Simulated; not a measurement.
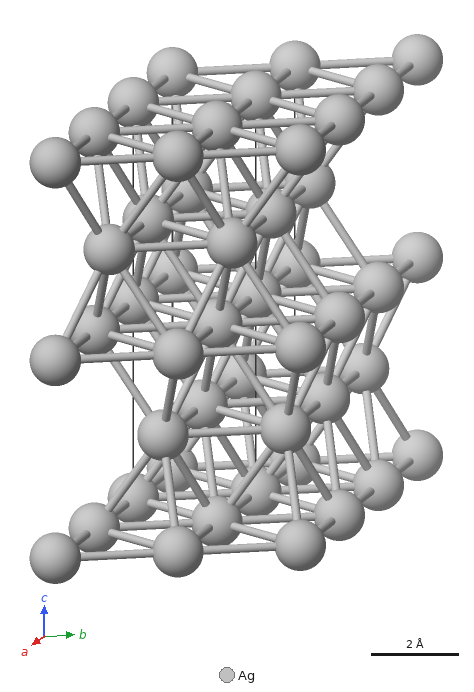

Reference structure: solid Ag (set up in P6_3/mmc). The picture is a ball-and-stick view of the cell of the calculation, repeated 3 × 2 × 1 with one cell outlined, seen slightly off an axis.

Theory: DFT r2SCAN, scalar-relativistic, plane waves, PAW. Set-up: plane-wave cutoff 500 eV; k-point mesh 24 × 24 × 6; occupations gaussian; smearing width 0.1 eV; no spin polarisation.

Now this is done to it. Biaxial strain in the a–b plane, +1.0 %, is applied. The c axis and the atoms are relaxed.

What does the calculation give for the changed structure?

Answer. Cell: a = b 2.903 → 2.932 Å (+1.0 %), c 9.483 → 9.415 Å (−0.7 %). Volume +1.3 %. No atom moves by more than 0.005 Å relative to the cell. Among the bonded contacts that change: Ag–Ag 2.903 → 2.899 to 2.932 Å. The space group stays P6_3/mmc (No. 194). The energy rises by 2.3 meV per atom. Pressure: −0.1 GPa before, −1.3 GPa after. The principal stresses (compression positive) are 0.0 GPa along c and −1.9 GPa across it. Both are metals.

Wall times with 4 atoms in the input, where recorded: r2SCAN single point, 84 s on one thread of Arm Neoverse V1; r2SCAN cell relaxation, 4 min on one thread of Intel Xeon Platinum 8259CL (Skylake/Cascade Lake). Each time covers all that its run computed. The hosts were shared, so the times are rough. The program was a development build.
